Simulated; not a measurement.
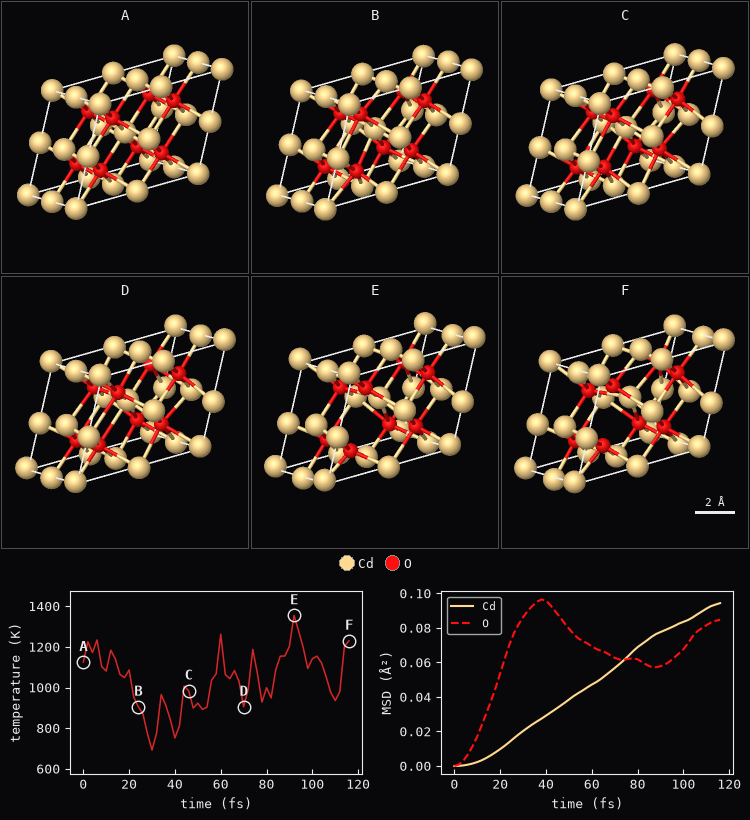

First-principles dynamics of a 16-atom cell of CdO (set up in Fm-3m), 116 fs long. Frames (A at 0 fs, B at 24 fs, C at 46 fs, D at 70 fs, E at 92 fs, F at 116 fs) and the history of the run. A ball-and-stick model of the reduced simulation cell, seen slightly off an axis. Bonds to atoms that aren't drawn are left out. Lengths and directions refer to the drawn axes.

All numbers below come from an electronic-structure code, DFT PBE, scalar-relativistic, plane waves, PAW. Settings: plane-wave cutoff 420 eV; k-point mesh 2 × 2 × 2; Fermi-Dirac smearing 0.103 eV; volume 1.04 times that of the reference cell; Langevin thermostat and barostat (NPT); set temperature 1200 K; time step 2 fs; friction 0.02 per fs; target pressure 2 GPa.

Input
```yaml
crystal:
  lattice:
    - [0.0, 4.7581005082, 4.7581005082]
    - [4.7581005082, 0.0, 4.7581005082]
    - [4.7581005082, 4.7581005082, 0.0]
  atoms:
    - { symbol: Cd, position: [0.0, 0.0, 0.0] }
    - { symbol: Cd, position: [0.0, 0.0, 0.5] }
    - { symbol: Cd, position: [0.0, 0.5, 0.0] }
    - { symbol: Cd, position: [0.0, 0.5, 0.5] }
    - { symbol: Cd, position: [0.5, 0.0, 0.0] }
    - { symbol: Cd, position: [0.5, 0.0, 0.5] }
    - { symbol: Cd, position: [0.5, 0.5, 0.0] }
    - { symbol: Cd, position: [0.5, 0.5, 0.5] }
    - { symbol: O, position: [0.25, 0.25, 0.25] }
    - { symbol: O, position: [0.25, 0.25, 0.75] }
    - { symbol: O, position: [0.25, 0.75, 0.25] }
    - { symbol: O, position: [0.25, 0.75, 0.75] }
    - { symbol: O, position: [0.75, 0.25, 0.25] }
    - { symbol: O, position: [0.75, 0.25, 0.75] }
    - { symbol: O, position: [0.75, 0.75, 0.25] }
    - { symbol: O, position: [0.75, 0.75, 0.75] }
basis:
  ecutwfc: 420
kpoints:
  mp_grid: { grid: [2, 2, 2], shift: [0.5, 0.5, 0.5] }
hamiltonian:
  xc: pbe
scf:
  occupations: { method: fermi_dirac, width: 0.1034 }
  lower_state_search: "off"
  convergence: { dr2_threshold: 1.0e-07 }
output:
  forces: true
  stress: true
md:
  timestep: 2.0
  n_steps: 58
  ensemble: npt_langevin
  temperature: 1200.0
  initial_velocities: maxwell_boltzmann
  seed: 98021
  friction: 0.02
  pressure: 2.0
```

Launched with:
```bash
dft run input.yaml --threads 4 --pin off --max-ram 5120MiB --backend cpu --events-out ev --progress --plain --runs-dir out
```

What happens in this trajectory?

In the second half of the run the atoms are, in the root-mean-square, this far from where they began (common drift taken out): Cd 0.27 Å, O 0.26 Å. The run lasts only 116 fs, too short to tell vibration from diffusion. Over the second half the temperature averages 1097 K (spread ±111 K). The potential energy still changes at the end, so equilibrium isn't shown. The potential energy in the second half lies on average 130 meV per atom above the first frame. The mean pressure there is −0.7 GPa. The volume ends +6.7 % from the start. The conserved quantity stays between −0.13 and 0.22 meV per atom of its start. A straight-line fit has a slope that amounts to −0.092 meV per atom over 116 fs (under 0.1 % of the mean kinetic energy), and the ripple about it is 0.4 % of the kinetic energy's fluctuation. With a drift under 2 % and a ripple under 7 %, the integration is accurate.

Run time: the PBE dynamics run behind this (16 atoms in its input) took 3.2 min of wall time on 4 threads of Arm Neoverse V1, with a peak memory of 0.88 GiB. The host was shared with other jobs. The program was a development build.
